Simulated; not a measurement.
```xyz
16
Lattice="4.0636 0.0000 0.0000 0.0000 11.3515 0.0000 0.0000 0.0000 22.2042" Properties=species:S:1:pos:R:3 pbc="T T T"
Pb    0.0000    6.9743    7.4999
S     0.0000    9.7634    7.8205
S     2.0318    1.7092    8.1543
Sn    2.0318    4.2561    8.4336
Sn    2.0318    9.9319    9.5476
S     2.0318    7.3849    9.8269
S     0.0000    4.0877   10.1606
Pb    0.0000    1.2986   10.4810
Pb    0.0000    6.9743   11.7231
S     0.0000    9.7634   12.0435
S     2.0318    1.7092   12.3773
Sn    2.0318    4.2561   12.6566
Sn    2.0318    9.9319   13.7706
S     2.0318    7.3849   14.0499
S     0.0000    4.0877   14.3836
Pb    0.0000    1.2986   14.7043
```

Not relaxed (largest force component 1.6 eV/Å).

These are results of DFT PBEsol, scalar-relativistic, plane waves, PAW, not measurements.

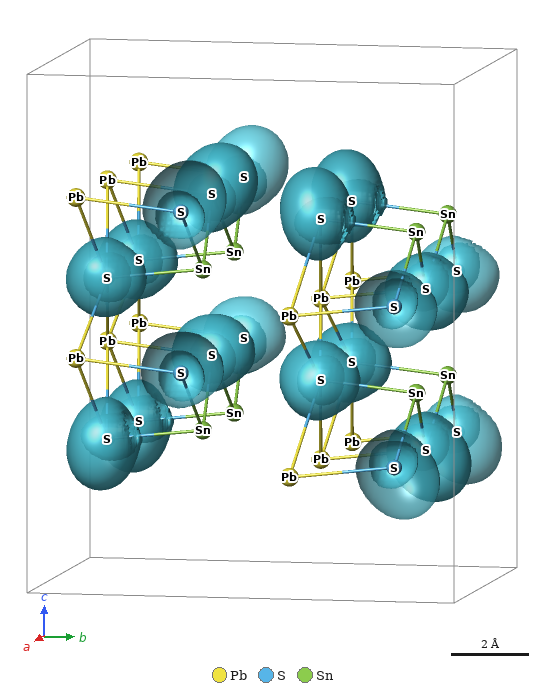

SnPbS₂ (slab). Isosurface of the ELF at 0.8 (cyan), seen slightly off an axis. Only the valence region is drawn (cores and ρ < 0.01 e/Å³ removed). Sticks mark near contacts.

Q: Identify the bonds, lone pairs and shells in this picture.

A: At this value the surface marks out eight regions wrapped around S (the valence shell of each), counted in one cell of 16 atoms. Counts are for one cell; the picture repeats the cell along the surface. Along the contacts the grid gives the following. Sn–S (2.56 Å): the ELF peaks at about 0.80 in the valence shell of S, 0.8 Å from its nucleus, and is about 0.55 at the midpoint. Pb–S (2.81 Å): the ELF peaks at about 0.90 in the valence shell of S, 0.8 Å from its nucleus, and drops to about 0.25 between the two atoms.

Timing: the PBEsol single point behind this (16 atoms in its input) took 2.2 min of wall time on 2 threads of Intel Xeon at 2.5 GHz (Skylake/Cascade Lake), with a peak memory of 1.7 GiB. The command was `dft run input.yaml --threads 2 --pin off --max-ram 5120MiB --backend cpu --events-out ev --progress --plain --runs-dir out`. The host was shared with other jobs. The program was a development build.
